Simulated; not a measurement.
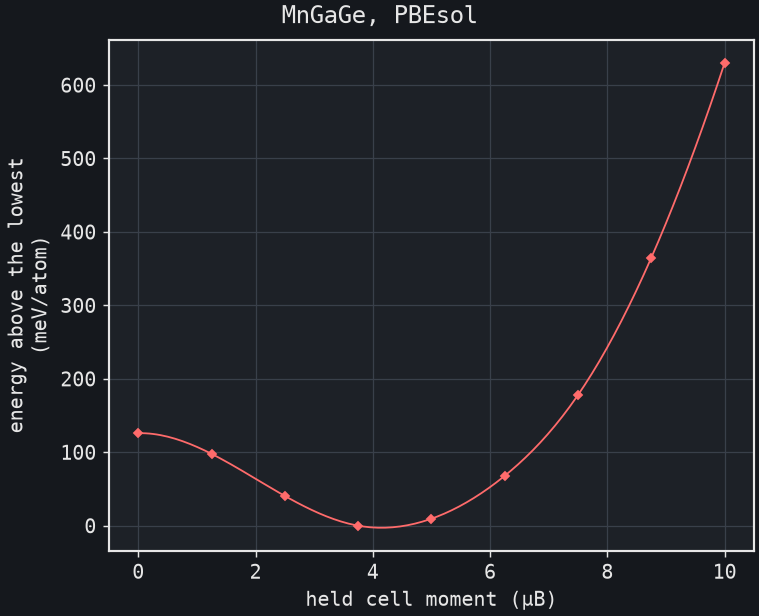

How it was computed, with an electronic-structure code: fixed-spin-moment curve at fixed atoms: the total collinear moment of the cell is held, energies count from the lowest point of the curve; plane-wave DFT of a periodic cell. Level: PBEsol, collinear spin.

- cell charge: 0 e
- exact exchange fraction: 0
- potentials: PAW default
- wave cutoff: 420 eV
- k mesh: 10x10x6
- occupation rule: Gaussian
- occupation width: 0.1 eV

Cell as given: a = 3.946 Å, b = 3.946 Å, c = 5.911 Å, α = 90.00°, β = 90.00°, γ = 90.00°; 6 atoms.

Caption: Energy above the lowest against held cell moment for MnGaGe, space group P4/nmm (No. 129).

The energy above the lowest is 126 meV/atom at held cell moment 0.00 μB and 630 meV/atom at 10.00 μB; the lowest computed point is at held cell moment 3.75 μB (0 meV/atom), in a single well.

Note: one run started without moments.

Time and hardware: 9 timed runs behind this (PBEsol single point; inputs of 6 atoms) needed 44 s to 1.7 min of wall time each (median 85 s), on one thread of Arm Neoverse V1. The hosts were shared with other jobs. The program was a development build.
